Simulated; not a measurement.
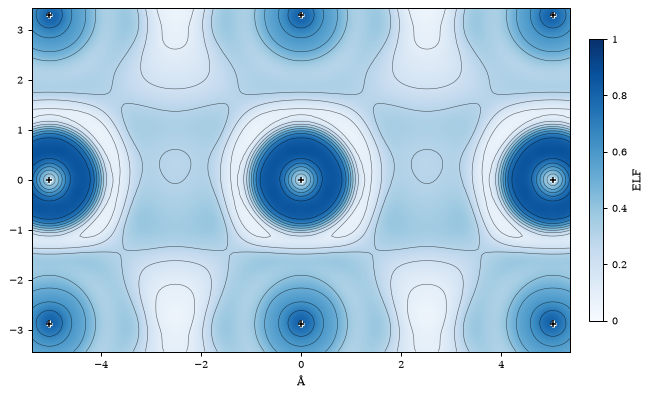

The ELF on a plane through atoms (crosses mark nuclei in the plane).

Method: DFT r2SCAN, scalar-relativistic, plane waves, PAW.

Candidates:
A. MnV, a = 2.90 Å, b = 2.90 Å, c = 2.90 Å, α = 90.00°, β = 90.00°, γ = 90.00°. Space group Pm-3m; computed pressure about 8 GPa in this cell; spin-polarised.
B. Li₂S, a = 5.79 Å, b = 5.79 Å, c = 5.79 Å, α = 90.00°, β = 90.00°, γ = 90.00°. Space group Fm-3m; changed on purpose from its base cell (strain +0.015 along x and y, +0.015 along z, atoms carried along); computed pressure about −2 GPa in this cell.
C. YAu, a = 5.03 Å, b = 5.03 Å, c = 3.56 Å, α = 90.00°, β = 90.00°, γ = 90.00°. Space group Cm; changed on purpose from its base cell (atom 1 (Y) moved by (-0.150, -0.150) A along [1 1 0] and z); not relaxed (largest force 0.6 eV/Å); computed pressure about 3 GPa in this cell.

**Which candidate gave the map?**

Candidate C: YAu on the (101̄) plane of the conventional cell, which holds Y and Au. Y–Au (2.87 Å): the ELF is about 0.25 at the midpoint (no localised pair shows between them).

Run times: 3 timed runs behind this (r2SCAN single point; inputs of 2 to 3 atoms) took 2.8 s to 2.6 min of wall time each, on one thread of Arm Neoverse V1 or Arm Neoverse V2. The hosts were shared with other jobs. The program was a development build.
